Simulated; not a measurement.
## A point defect in Al2O3: an electron-density study

Supercell: a = 9.36 Å, b = 9.74 Å, c = 10.62 Å, α = 114.31°, β = 90.00°, γ = 108.68°.

Theory: DFT PBE, scalar-relativistic, plane waves, PAW.

Core electrons are frozen (PAW), so the maps are meaningful between the atoms, not at the nuclei.

## 1. The defect

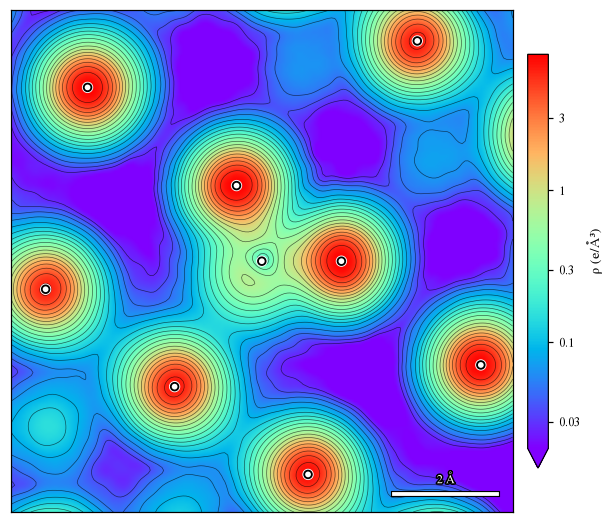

A point defect in Al2O3, in a 60-site supercell (relaxed): valence pseudo-density, on a plane through the defect site (centre) and two of its neighbours; periodic copies of the defect may show near the edges. Circles mark nuclei.

Host space group Pnnm; k mesh 2×2×1, Gaussian smearing of 0.05 eV; spin-polarised. The whole host distorts in the relaxation (its database cell isn't a minimum at this level), so more than the defect changes. The host cell comes from a database of computed structures, not from a measurement. Periodic copies of the defect are only 9.4 Å apart, so its states may overlap. The defect started at one place with small seeded moments; other sites and spin states weren't tried.

Question: Which defect is it: an aluminium vacancy, an oxygen vacancy or interstitial B?

Answer: Interstitial B: the cell holds an extra atom off the host sites. Counted by group (filled d shells left out), the cell holds 3 valence electrons more than the perfect one.

## 2. Spin

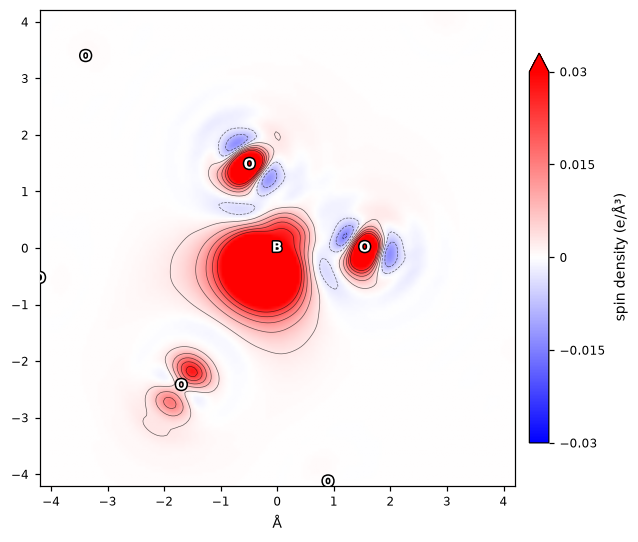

*Interstitial B in Al2O3 (60-site supercell, relaxed). Spin density (up less down): a map on a plane through the defect site (centre) and two of its neighbours; periodic copies of the defect may show near the edges.*

Question: What does the spin density show?

Answer: The supercell carries 1.0 μB. The unpaired spin is localised: over 95 % of it stands above the even share that like atoms far from the site hold, and about 80 % lies on the five atoms within 2.3 Å of the site, out of 61. The largest shares are on the B atom at the site (60 %) and two O atoms 1.5 Å from the site (20 % together). Shares are sums over atomic cells sized by the Bader volumes, so neighbours' cells catch the tails of the central atom's orbitals, and their own moments can be near zero or opposite.

## 3. States near the Fermi level

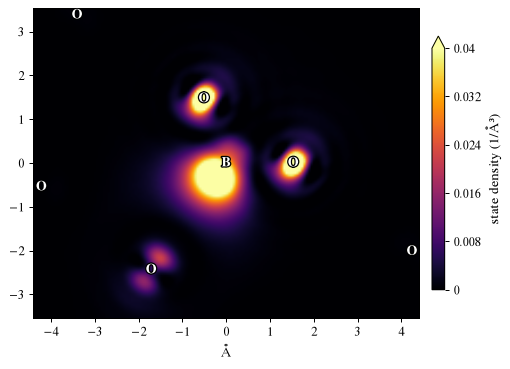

*Interstitial B in Al2O3 (60-site supercell, relaxed). Density of the Kohn–Sham states between −0.30 and −0.19 eV from the Fermi level (set midway between the highest filled and lowest empty level), scaled to one electron: a map on a plane through the defect site (centre) and two of its neighbours; periodic copies of the defect may show near the edges.*

Question: Is this a localised defect state, and where does it sit?

Answer: The state is localised: about 95 % of it stands above the even share that like atoms far from the site hold, and about 75 % lies on the five atoms within 2.3 Å of the site, out of 61. The largest shares are on the B atom at the site (50 %), two O atoms 1.5 Å from the site (20 % together) and one O atom 2.8 Å from the site (under 10 %). Shares are sums over atomic cells sized by the Bader volumes. Projected on a minimal set of atomic orbitals, a measure other than the cells, its character is B 2p (60 %), O 2p (20 %) and Al 3p (10 %). The window holds 1 spin-orbital, filled, all of one spin. The perfect supercell's gap on this k mesh is 3.5 eV (semilocal functionals narrow gaps, and a coarse mesh can miss the band edges).

## 4. Changing the charge

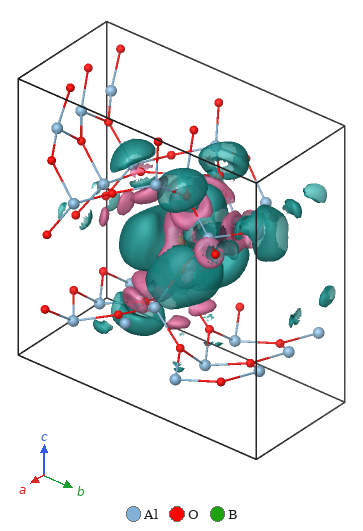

*Interstitial B in Al2O3 (60-site supercell, charge +1 at the neutral defect's positions). Change of density from the neutral defect, for each electron removed, positive where density is lost: teal surfaces at +0.005 and pink ones at −0.005 1/Å³, in the supercell (defect at the centre) seen slightly off an axis (the regions close to the nuclei are left out). Cores are masked to 0.8 Å (Al), 0.6 Å (O) and 0.7 Å (B).*

Host space group Pnnm; k mesh 2×2×1, Gaussian smearing of 0.05 eV; spin-polarised; the charge is compensated by a uniform background, with no correction for the cell's size. The whole host distorts in the relaxation (its database cell isn't a minimum at this level), so more than the defect changes. The B atom has relaxed 1.9 Å away from where it was put; distances are from its end position. The host cell comes from a database of computed structures, not from a measurement. Periodic copies of the defect are only 9.4 Å apart, so its states may overlap. The defect started at one place with small seeded moments; other sites and spin states weren't tried.

Question: Where does the charge come from or go?

Answer: The map is the change of the whole density, so it holds the host's screening as well as the carrier: about 55 % of it stands above the even share that like atoms far from the site hold, and about 45 % lies on the five atoms within 2.3 Å of the site, out of 61. The largest shares are on the B atom at the site (20 %), two O atoms 1.5 Å from the site (20 % together) and one O atom 2.8 Å from the site (under 10 %). Shares are sums over atomic cells sized by the Bader volumes. The moment goes from 1.0 to 0.0 μB. The moment changes by about one μB, so the electron removed is of one spin; this alone doesn't say whether it belongs to the defect or to a host band.

Run times: 6.9 min (neutral defect), 17 s (perfect supercell), 56 s (state densities) and 7.2 min (charged defect), on 4 threads of Arm Neoverse N1, with other jobs on the host.
